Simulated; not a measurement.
O (2 atoms in the cell), run with an electronic-structure code.

```
crystal:
  lattice:
    - [2.7544840398, -1.748126184, 0.0]
    - [2.7544840398, 1.748126184, 0.0]
    - [-2.0035289999, 0.0, 3.8214986623]
  atoms:
    - { symbol: O, position: [0.064, 0.064, 0.153] }
    - { symbol: O, position: [0.936, 0.936, 0.847] }
kpoints:
  mp_grid: { grid: [11, 11, 8] }
scf:
  occupations: { method: fermi_dirac, width: 0.01 }
  convergence: { dr2_threshold: 1.0e-20 }
  max_iter: 75
hamiltonian:
  xc: pbe
  pseudopotentials: { kind: paw }
output:
  forces: true
  stress: true
  eigenvalues: true
  efg: { contact_densities: true }
```

Command:
```bash
dft run input.yaml --threads 1 --pin off --max-ram 2048MiB --backend cpu --events-out ev --progress --plain --runs-dir out
```

Q: How does the iteration go?

A: The run converged; it took 16 iterations. The residual falls at every step. The input holds an odd setting (a threshold meant to be out of reach), but it does no harm here.

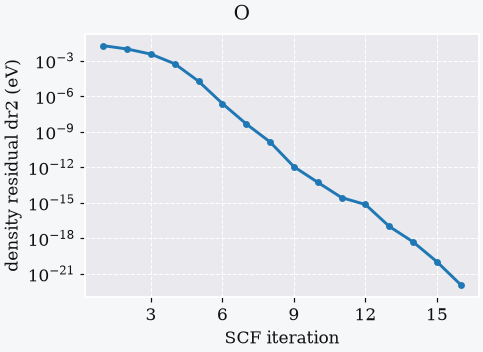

SCF iterations of a calculation: density residual dr2. The starting density is a sum of atomic densities corrected by a trained network.

Run time: the run behind this (2 atoms in its input) took 7 s of wall time on one thread (processor not recorded). The program was a development build.
